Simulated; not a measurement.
**Single-point calculation of BaTiO$_{3}$ (part 3 of 3)**

BaTiO$_{3}$ (slab, 35 atoms in the cell); DFT PBEsol, scalar-relativistic, plane waves, PAW, no spin polarisation; cutoff 420 eV, 5×4×1 k-mesh, Gaussian smearing of 0.05 eV. The structure derives from an entry of the Crystallography Open Database. It belongs to a series of runs on one base structure; here: (2 1 1) slab cut from the bulk.

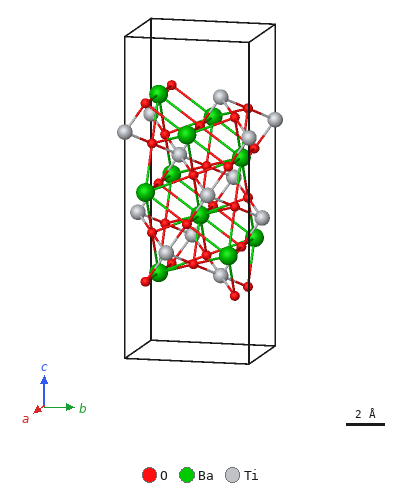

**Figure 1.** The input geometry (ball-and-stick view of the cell of the calculation, with the vacuum cut short, seen slightly off an axis). An atom can appear more than once, as a periodic image.

**Log, continued**
```
  k-point 1: bands = ["-55.8814", "-55.3139", "-55.1982", "-54.8226", "-54.4462", "-53.6861", "-53.6784", "-32.5017", "-32.2958", "-32.0212", "-31.7329", "-31.6956", "-31.6894", "-31.6553", "-31.6182", "-31.4837", "-31.2153", "-31.2147", "-31.1897", "-30.8440", "-30.8238", "-30.8201", "-30.2062", "-30.1108", "-30.0886", "-30.0070", "-30.0002", "-29.9592", "-25.1193", "-24.3926", "-23.5558", "-23.0789", "-22.6697", "-22.5319", "-22.0497", "-16.5878", "-16.3548", "-15.8789", "-15.7954", "-15.5334",
      "-15.3759", "-15.1806", "-15.1167", "-15.0762", "-14.7862", "-14.6225", "-14.5589", "-14.3272", "-14.2518", "-14.1280", "-14.0056", "-13.8769", "-13.6291", "-12.9668", "-12.5884", "-12.4763", "-10.5665", "-10.3997", "-10.3507", "-9.9396", "-9.7402", "-9.5494", "-9.1183", "-8.9465", "-8.9328", "-8.6395", "-8.4640", "-8.4366", "-8.2046", "-8.0626", "-7.9979", "-7.8354", "-7.7935", "-7.7239", "-7.5471", "-7.2629", "-7.2504", "-3.6486", "-3.4688", "-3.1469",
      "-2.9977", "-2.7598", "-2.6349", "-2.5609", "-2.4376", "-2.4083", "-2.1193", "-2.0958", "-2.0222", "-1.9592", "-1.8918", "-1.8517", "-1.8202", "-1.6437", "-1.6145", "-1.3781", "-1.2885", "-1.2299", "-1.2293", "-1.1625", "-1.0650", "-1.0079", "-0.9777", "-0.8812", "-0.7722", "-0.7080", "-0.6575", "-0.5929", "-0.5191", "-0.3349", "-0.2810", "-0.2364", "-0.1001", "-0.0740", "0.0011", "0.1548", "0.1818", "0.2027", "0.3967", "0.4840",
      "0.5444", "0.5663", "0.6088", "0.7288", "0.7400", "0.8270", "0.8812", "1.0266", "1.1206", "1.1443", "1.3347", "1.5481", "1.5605", "1.8603", "1.8806", "2.1285", "2.2405", "2.3402", "2.4493", "2.4914", "2.5277", "2.6195", "2.7531", "2.8529", "3.1283", "3.3047", "3.4856", "3.8002", "3.8051", "4.1547", "4.4389", "4.4423", "4.6226", "4.7204", "4.7238", "5.0814", "5.1881", "5.2005", "5.2355", "5.4657",
      "5.5312", "5.6190", "5.6365", "5.7681", "5.9045", "5.9641", "6.1861", "6.2064", "6.3573", "6.3891", "6.4099", "6.5403", "6.6878", "6.8583", "6.8710"]
  k-point 2: bands = ["-55.8814", "-55.3139", "-55.1982", "-54.8226", "-54.4462", "-53.6861", "-53.6784", "-32.5017", "-32.2958", "-32.0213", "-31.7329", "-31.6956", "-31.6894", "-31.6553", "-31.6184", "-31.4837", "-31.2154", "-31.2147", "-31.1897", "-30.8440", "-30.8239", "-30.8201", "-30.2063", "-30.1108", "-30.0887", "-30.0071", "-30.0003", "-29.9592", "-25.1179", "-24.3913", "-23.5540", "-23.0777", "-22.6671", "-22.5324", "-22.0493", "-16.5990", "-16.4115", "-15.8802", "-15.7820", "-15.5518",
      "-15.3768", "-15.2022", "-15.0882", "-15.0750", "-14.7648", "-14.6353", "-14.5590", "-14.3110", "-14.2405", "-14.1273", "-13.9936", "-13.8314", "-13.6289", "-12.9563", "-12.5866", "-12.4590", "-10.6068", "-10.4122", "-10.3949", "-9.9035", "-9.7693", "-9.5879", "-9.1315", "-8.9933", "-8.9371", "-8.6349", "-8.4758", "-8.4605", "-8.1922", "-8.0984", "-7.9935", "-7.8091", "-7.8040", "-7.7210", "-7.4955", "-7.2604", "-7.2031", "-3.6982", "-3.3965", "-3.1454",
      "-2.9577", "-2.6304", "-2.5574", "-2.5453", "-2.4165", "-2.2535", "-2.1058", "-2.0719", "-2.0228", "-1.9858", "-1.8589", "-1.7946", "-1.7334", "-1.5852", "-1.5652", "-1.3387", "-1.3283", "-1.3078", "-1.2681", "-1.2051", "-1.1830", "-1.0912", "-0.8846", "-0.8243", "-0.7170", "-0.6866", "-0.6519", "-0.5362", "-0.5061", "-0.4592", "-0.3470", "-0.3054", "-0.0903", "-0.0863", "0.0516", "0.1463", "0.2475", "0.2548", "0.3211", "0.3405",
      "0.3617", "0.5794", "0.5944", "0.6327", "0.6332", "0.8189", "0.8235", "0.9594", "1.0855", "1.1284", "1.3265", "1.5013", "1.6091", "1.8294", "1.9658", "2.1967", "2.2312", "2.3472", "2.3699", "2.4416", "2.5499", "2.6223", "2.7558", "2.8557", "3.0995", "3.3086", "3.5030", "3.9759", "3.9813", "4.1185", "4.2658", "4.3273", "4.5788", "4.7957", "4.8128", "5.0683", "5.1707", "5.2154", "5.2373", "5.3997",
      "5.5472", "5.6022", "5.6182", "5.8400", "6.0223", "6.0607", "6.2148", "6.2370", "6.4468", "6.4775", "6.6017", "6.6495", "6.7192", "6.8107", "6.8389"]
  k-point 8: bands = ["-55.8814", "-55.3139", "-55.1982", "-54.8226", "-54.4462", "-53.6861", "-53.6785", "-32.5017", "-32.2962", "-32.0214", "-31.7327", "-31.6950", "-31.6930", "-31.6539", "-31.6179", "-31.4835", "-31.2154", "-31.2153", "-31.1896", "-30.8438", "-30.8238", "-30.8206", "-30.2062", "-30.1123", "-30.0881", "-30.0068", "-30.0003", "-29.9591", "-25.1123", "-24.3833", "-23.5447", "-23.0689", "-22.6610", "-22.5241", "-22.0480", "-16.7419", "-16.2985", "-16.0139", "-15.7647", "-15.6545",
      "-15.3944", "-15.2708", "-15.1171", "-15.0463", "-14.7884", "-14.7168", "-14.5462", "-14.3969", "-14.2498", "-14.1370", "-14.1240", "-13.8201", "-13.6597", "-12.8933", "-12.6998", "-12.5023", "-10.5457", "-10.3586", "-9.9530", "-9.6739", "-9.6042", "-9.5605", "-8.9680", "-8.8871", "-8.7332", "-8.4512", "-8.4055", "-8.2789", "-8.1294", "-7.9794", "-7.8312", "-7.7999", "-7.7135", "-7.4764", "-7.3057", "-7.2651", "-7.2088", "-3.6288", "-3.3640", "-3.2848",
      "-3.0202", "-2.7369", "-2.7254", "-2.5095", "-2.4558", "-2.3844", "-2.2608", "-2.2134", "-2.1239", "-2.0430", "-1.8895", "-1.7894", "-1.7532", "-1.6735", "-1.5924", "-1.5233", "-1.4257", "-1.3962", "-1.3201", "-1.2879", "-1.2230", "-1.1315", "-1.0439", "-0.9860", "-0.9517", "-0.8777", "-0.7723", "-0.7028", "-0.6670", "-0.5311", "-0.4832", "-0.4407", "-0.3261", "-0.1845", "-0.1414", "-0.0125", "0.0411", "0.1574", "0.2030", "0.2741",
      "0.3280", "0.3948", "0.4580", "0.4801", "0.6001", "0.6904", "0.7358", "0.8241", "0.8841", "0.9709", "1.1275", "1.2446", "1.3057", "1.6858", "1.9027", "2.0265", "2.0877", "2.1649", "2.2730", "2.5327", "2.5406", "2.6265", "2.6444", "3.0119", "3.1258", "3.4335", "3.7801", "3.8570", "4.1454", "4.4406", "4.4668", "4.4916", "4.6574", "4.6871", "4.7998", "5.1495", "5.1626", "5.2361", "5.4258", "5.4724",
      "5.6126", "5.6189", "5.7724", "5.8629", "6.0298", "6.1245", "6.1355", "6.2119", "6.2620", "6.4899", "6.6043", "6.7500", "6.9872", "7.1887", "7.2274"]
```

**Key numbers**

```csv
quantity,value
outcome,converged
electrons treated,280
free energy,−70176.8025 eV
"work function, top face",3.22 eV
"work function, bottom face",6.57 eV
Fermi energy,2.527 eV
gap on the k-point mesh,none (metallic)
work function (upper face),3.22 eV
largest force (length of the vector),6.699 eV/Å
hardware,"4 threads of Intel Xeon (Granite Rapids), 32 GiB of memory available, shared host"
wall time,62 s (CPU time 4 min)
peak memory,3.8 GiB
```

The program warns: the exchange-correlation potential is rough where the density is thin.
